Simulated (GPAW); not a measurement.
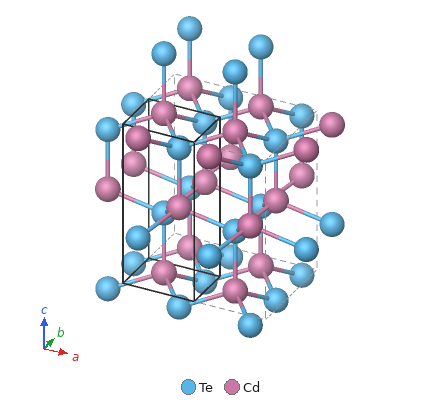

The compound is CdTe (space group P6_3mc, No. 186), taken as a cell listed in the Materials Project, as set up for an electronic-structure calculation.

Bonds are taken as Cd–Te below 3.2 Å. The graph is simplified in the usual way: terminal and isolated atoms are pruned, two-connected atoms become edges.

What kind of net remains, and which atoms are its nodes?

A uninodal 4-connected, three-periodic net: Te and Cd are 4-connected nodes.

Does the net have a name?

It is the lon net, known from lonsdaleite, wurtzite and tridymite.

Is the net interpenetrated?

It is a single net, without interpenetration.

Give the point symbol of each node (shortest cycle at each angle).

Te and Cd: 6⁶.

Give the first six terms of the coordination sequence (nodes one, two, three … edges away).

Te and Cd: 4, 12, 25, 44, 67, 96.

Run time: the PBE single point behind this (4 atoms in its input) took 78 s of wall time on one thread of Arm Neoverse V1. The host was shared, so the time is rough.
